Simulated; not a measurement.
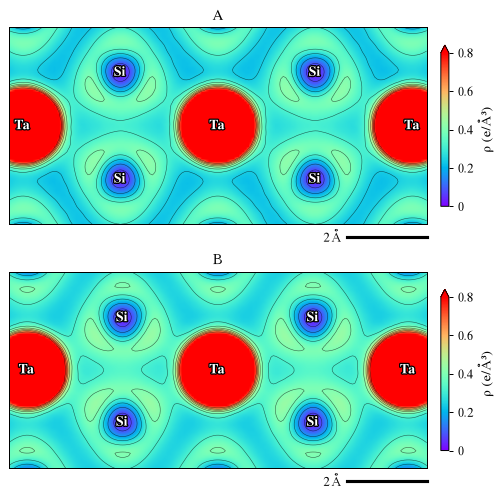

TaSi₂. The valence pseudo-density of two cells that differ in size and shape, on the (001) plane of each (indices in the axes of the calculation cell), at one length scale and on one colour scale: A has 15.3 Å³ an atom and B 14.4.

Space group P6₄22; computed without spin polarisation.

The calculation used DFT r2SCAN, scalar-relativistic, plane waves, PAW.

The larger cell:

```xyz
9
Lattice="4.8862 0.0000 0.0000 -2.4431 4.2316 0.0000 0.0000 0.0000 6.6491" Properties=species:S:1:pos:R:3 pbc="T T T"
Ta    2.4431    0.0000    0.0000
Ta    1.2216    2.1158    4.4328
Ta   -1.2216    2.1158    2.2164
Si    0.0000    1.3379    0.0000
Si    3.7276    0.6689    4.4328
Si    1.2844    3.5627    2.2164
Si    2.4431    2.8937    0.0000
Si   -1.2845    3.5627    4.4328
Si    1.1587    0.6689    2.2164
```

The smaller cell: a = 4.780 Å, b = 4.780 Å, c = 6.555 Å, α = 90.00°, β = 90.00°, γ = 120.00°.

What does the compression do to the bonding and the properties?

Answer. From the larger cell to the smaller, one Ta–Si contact goes from 2.79 to 2.73 Å, and the density at its midpoint from 0.31 to 0.34 e/Å³; the pressure goes from −10 to 0.0 GPa.

Wall time of the runs with 9 atoms in the input: r2SCAN fixed-volume relaxation, 52 s; r2SCAN single point, 88 s. They ran on 2 threads of AMD EPYC 9R45 (Zen 5). Each time covers all that its run computed. The hosts were shared with other jobs. The program was a development build.
